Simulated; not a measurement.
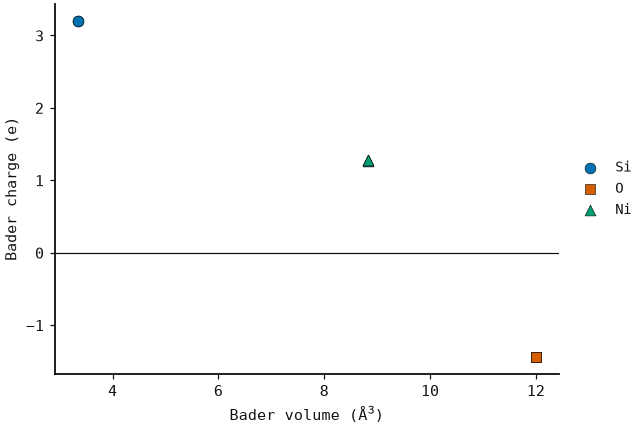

Figure made from data computed with an electronic-structure code.

Bader charges of the atoms (positive: electrons lost), against the volumes of their basins.

Input of the run:

```
crystal:
  lattice:
    - [0.0, 4.10235458, 4.10235458]
    - [4.10235458, 0.0, 4.10235458]
    - [4.10235458, 4.10235458, 0.0]
  atoms:
    - { symbol: Ni, position: [0.625, 0.625, 0.625] }
    - { symbol: Ni, position: [0.125, 0.625, 0.625] }
    - { symbol: Ni, position: [0.625, 0.625, 0.125] }
    - { symbol: Ni, position: [0.625, 0.125, 0.625] }
    - { symbol: Si, position: [0.0, 0.0, 0.0] }
    - { symbol: Si, position: [0.25, 0.25, 0.25] }
    - { symbol: O, position: [0.3685, 0.3685, 0.3685] }
    - { symbol: O, position: [0.3555, 0.8815, 0.8815] }
    - { symbol: O, position: [0.3685, 0.3685, 0.8945] }
    - { symbol: O, position: [0.8815, 0.3555, 0.8815] }
    - { symbol: O, position: [0.8945, 0.3685, 0.3685] }
    - { symbol: O, position: [0.8815, 0.8815, 0.8815] }
    - { symbol: O, position: [0.3685, 0.8945, 0.3685] }
    - { symbol: O, position: [0.8815, 0.8815, 0.3555] }
kpoints:
  mp_grid: { grid: [5, 5, 5], shift: [0, 0, 0] }
  band_path:
    path:
      - [0.0, 0.0, 0.0]
      - [0.5, 0.0, 0.5]
      - [0.625, 0.25, 0.625]
      - [0.375, 0.375, 0.75]
      - [0.0, 0.0, 0.0]
      - [0.5, 0.5, 0.5]
      - [0.5, 0.25, 0.75]
      - [0.5, 0.0, 0.5]
    npoints: 8
magnetization:
  spin_polarized: true
scf:
  occupations: { method: fermi_dirac }
  lower_state_search: "off"
  max_iter: 200
hamiltonian:
  pseudopotentials: { kind: paw }
  xc: pbe
  hubbard:
    projectors: all-electron-ortho-atomic
    sites: [{ species: Ni, l: d, u_eff: 3.88 }]
basis:
  ecutwfc: 420
  fft_grid_basis: typed
output:
  forces: true
  stress: true
  eigenvalues: true
  bader: true
  populations: true
  elf: true
  write_potential: true
  volumetric_format: npy
  dos:
    e_range: [-12, 8]
    de: 0.05
    projected: { site_lists: { Ni: [Ni], O: [O], Si: [Si] } }
checkpoint:
  read: saved_state
```

> Which way does charge flow, and how much?

The Bader charges are Si +3.20 e, Ni +1.27 e and O −1.44 e. Summed over the cell, Si gives up most (6.4 e) and O takes most (11.5 e).

> Which atoms take the most room?

O has the largest basins, 12.0 Å³ on average, and Si the smallest, 3.3 Å³.

Cost: the run behind this (14 atoms in its input) took 99 s of wall time on 2 threads (processor not recorded). The program was a development build.
